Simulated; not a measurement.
Input file:

```
crystal:
  lattice:
    - [3.2274645616, 0.0, 0.0]
    - [-1.6137322808, 2.7950663001, 0.0]
    - [0.0, 0.0, 6.31247342]
  atoms:
    - { symbol: Mo, position: [0.0, 0.0, 0.5] }
    - { symbol: S, position: [0.6666666667, 0.3333333333, 0.74468068] }
    - { symbol: S, position: [0.3333333333, 0.6666666667, 0.25531932] }
hamiltonian:
  xc: pbe
  pseudopotentials: { kind: paw_fr }
magnetization:
  noncollinear: true
  spin_orbit: true
kpoints:
  mp_grid: { grid: [9, 9, 4] }
  band_path:
    path:
      - [[0.0, 0.0, 0.0], [0.5, 0.0, 0.0], [0.3333333333, 0.3333333333, 0.0], [0.0, 0.0, 0.0], [0.0, 0.0, 0.5], [0.5, 0.0, 0.5], [0.3333333333, 0.3333333333, 0.5], [0.0, 0.0, 0.5]]
      - [[0.5, 0.0, 0.5], [0.5, 0.0, 0.0]]
      - [[0.3333333333, 0.3333333333, 0.0], [0.3333333333, 0.3333333333, 0.5]]
    npoints: 14
scf:
  occupations: { method: fermi_dirac, width: 0.05 }
  n_extra_bands: 7
output:
  forces: true
  stress: true
  eigenvalues: true
  fatbands: false
  write_density: true
  write_potential: true
  elf: true
  volumetric_format: npy
```

Command:

```sh
dft run input.yaml --threads 2 --pin off --max-ram 5120MiB --backend cpu --events-out ev --progress --plain --runs-dir out
```

Below, planes, directions and counts refer to the conventional cell (a = 3.23 Å, b = 3.23 Å, c = 6.31 Å, α = 90.00°, β = 90.00°, γ = 120.00°).

Space group P-3m1; a cell that goes back to a database of computed crystals (as listed there, or changed since), not necessarily the ambient phase.

Method: Kohn-Sham DFT of a periodic cell, PBE, spin-orbit coupling, built-in PAW.

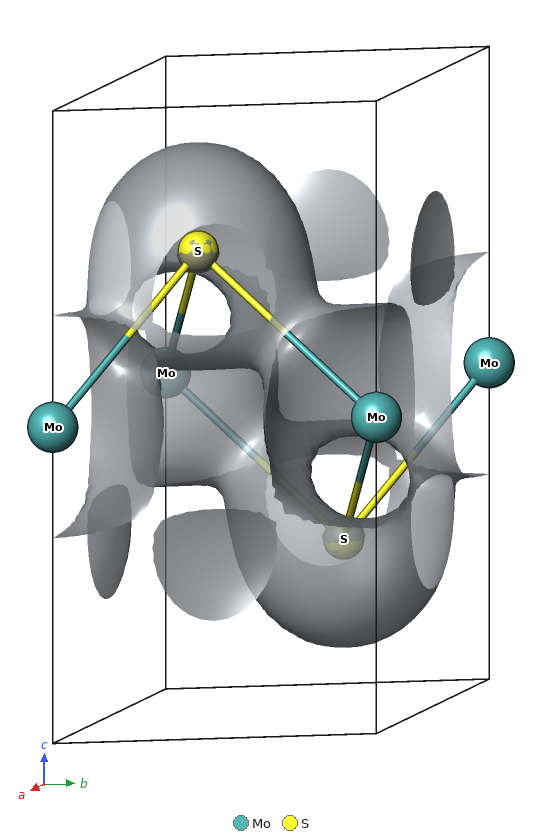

MoS2. Isosurface of the valence electron density at 0.4 e/Å³ (grey), seen slightly off an axis. Sticks mark near contacts.

In a PAW calculation such maps are meaningful between the atoms, not at the nuclei.

**What does this surface tell about the bonding?**

At this value the density is joined into sheets; it holds about 75 % of the electrons treated as valence (semicore included). It bridges the shortest Mo–S (2.42 Å) contacts, where the density stays above the isovalue. On the grid the lowest density along these lines, outside the cores, is 0.56 e/Å³ (Mo–S, 2.42 Å).

The PBE band structure with spin-orbit coupling behind this (3 atoms in its input) took 24 s on 2 threads of Arm Neoverse V2, with a peak memory of 0.55 GiB. The host was shared, so the time is rough. The program was a development build.
